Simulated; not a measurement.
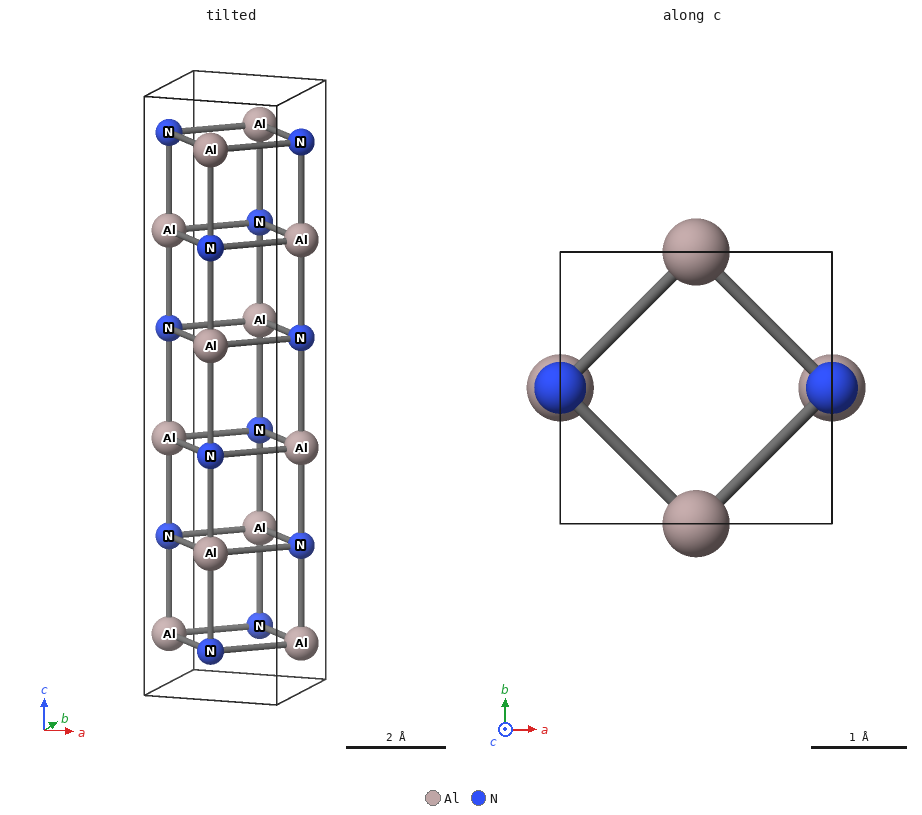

View slightly off an axis and along the c axis, drawn as a ball-and-stick model. The lines enclose the conventional unit cell; boundary atoms appear with their images.

AlN, space group P4/nmm (No. 129), a = 2.86 Å, b = 2.86 Å, c = 12.39 Å, α = 90.00°, β = 90.00°, γ = 90.00°.

Results below were computed with DFT PBEsol, scalar-relativistic, plane waves, PAW; the settings were E_cut = 420 eV, k-points about 0.27 Å⁻¹ apart, Gaussian smearing of 0.05 eV, no spin polarisation.

Does it come out as a metal, or with a gap?

An insulator at this level, with a gap of 4.20 eV on the k-mesh (the true edges may lie between mesh points, so the gap can be somewhat smaller).

What is the pressure at this volume?

The computed pressure is -3.6 GPa (stretched: it would shrink). The stress isn't hydrostatic: its largest component is 4.9 GPa in size.

It goes back to a structure listed in the Materials Project. The crystal was then opened or pressed together across a cut. The program was used for an electronic-structure calculation on it.

At this level of theory the cell isn't at rest (forces up to 0.9 eV/Å), so its distances can differ from those at equilibrium, the more so the softer the solid.

Run time: the PBEsol single point behind this (12 atoms in its input) took 3.5 s of wall time on 2 threads of Arm Neoverse V2, with a peak memory of 0.37 GiB. Command: `dft run input.yaml --threads 2 --pin off --max-ram 5120MiB --backend cpu --events-out ev --progress --plain --runs-dir out`. The host was shared, and the program was a development build.
